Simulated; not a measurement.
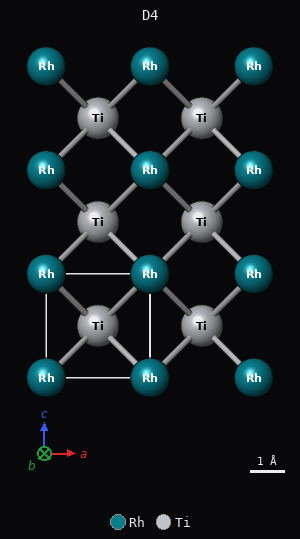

A crystal of TiRh (set up in Pm-3m), relaxed (cell and atoms) with several dispersion corrections. The picture shows the result with D4. A ball-and-stick model of the cell of the calculation, repeated 2 × 1 × 3 with one cell outlined, seen along the b axis.

Computed with an electronic-structure code: PBEsol, built-in PAW. Set-up: plane-wave cutoff 420 eV; k-point mesh 9 × 9 × 9; occupations fermi-dirac; smearing width 0.05 eV; no spin polarisation; cell and atoms relaxed; force threshold 0.01 eV/Å.

```
dispersion correction  volume (Å³/atom)  a (Å)
           D3(BJ)-ATM                 ?      ?
                   D4            14.285  3.057
                 none            14.491  3.072
               D3(BJ)            14.000  3.037
```

Estimate the missing row from the others, and compare with the calculation.

Answer. With D3(BJ)-ATM the volume falls between D3(BJ) (14.000) and D4 (14.285). The calculation gives 14.133 Å³/atom (a = 3.046 Å). In order of volume: D3(BJ) < D3(BJ)-ATM < D4 < none; the spread is 3.5 %.

Timing: 4 timed runs behind this (inputs of 2 atoms) took 5 to 6.5 s of wall time each, on 2 threads of Arm Neoverse V1. Of these: PBEsol cell relaxation, 5 s; PBEsol+D3(BJ) cell relaxation, 6 s; PBEsol+D4 cell relaxation, 6.4 s. Each time covers all that its run computed. The hosts were shared with other jobs. The program was a development build.
